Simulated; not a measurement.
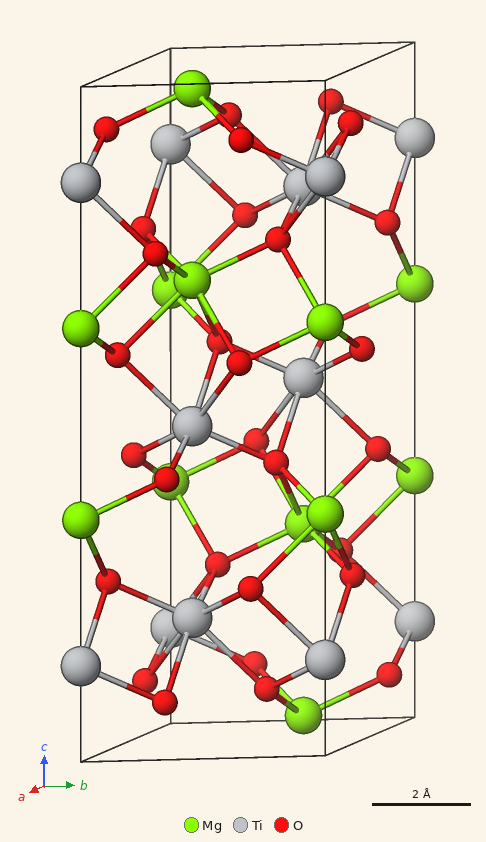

A ball-and-stick rendering, viewed slightly off an axis. The wireframe shows the conventional unit cell. Cell: a = 5.07 Å, b = 5.07 Å, c = 14.04 Å, α = 90.00°, β = 90.00°, γ = 120.00°.

The picture shows a structure as deposited in the Crystallography Open Database, scaled to 98.9 % of the listed volume; the geometry isn't optimised. A calculation with the program used it as input.

Q: Caption:

A: Its composition is MgTiO3. It belongs to space group R-3 (No. 148) and has a rhombohedral (trigonal R) lattice. The cell comprises 6 formula units: 6 Mg, 6 Ti, 18 O. Mg is coordinated by six O in a distorted octahedral arrangement at about 1.9 to 2.2 Å. Ti bonds to six O in a distorted octahedral arrangement at about 1.9 to 2.2 Å. Each O atom is coordinated by two Mg and two Ti (about 1.9 to 2.2 Å to Mg, 1.9 to 2.2 Å to Ti). Some metal-metal contacts may not be counted. The bonds build a three-dimensional framework.

Results below were computed with DFT, PAW plane waves, PBE+U; the settings were E_cut = 420 eV, k-points about 0.25 Å⁻¹ apart, Methfessel-Paxton smearing of 0.035 eV, U_eff = 4.33 eV on Ti d, U_eff = 1.77 eV on O p, no spin polarisation.

Q: What does the calculation say: metal or gapped?

A: An insulator at this level, with a gap of 3.54 eV on the k-mesh.

Q: Give the Bader charge of each element.

A: Mg +1.74 e; Ti +2.40 e; O -1.38 e.

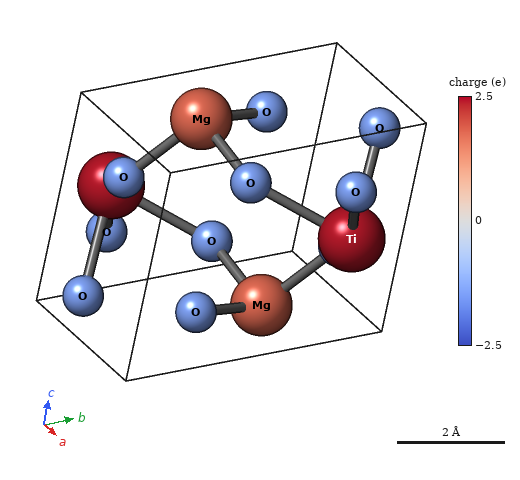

The atoms coloured by those charges. The run's cell of 10 atoms is drawn in a reduced setting, so axes and origin can differ from the first picture.

Q: Is the structure relaxed at this level of theory?

A: No. The largest force is 2.30 eV/Å, on O. The pressure is -1.7 GPa, so the cell would contract. The stress isn't hydrostatic: its largest component is 4.2 GPa in size.

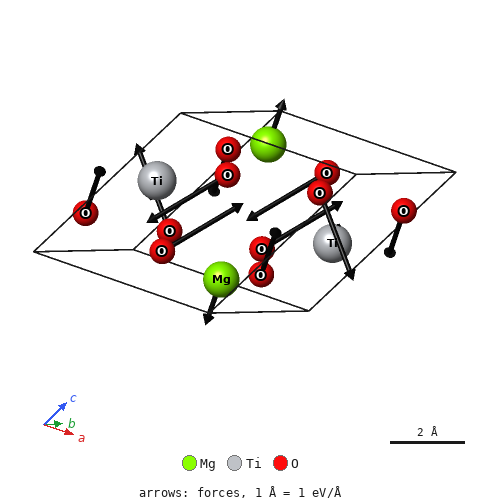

The forces as arrows. The run's cell of 10 atoms is drawn in a reduced setting, so axes and origin can differ from the first picture.

Timing: the run behind this (10 atoms in its input) took 85 s of wall time on one thread (processor not recorded). The program was a development build.
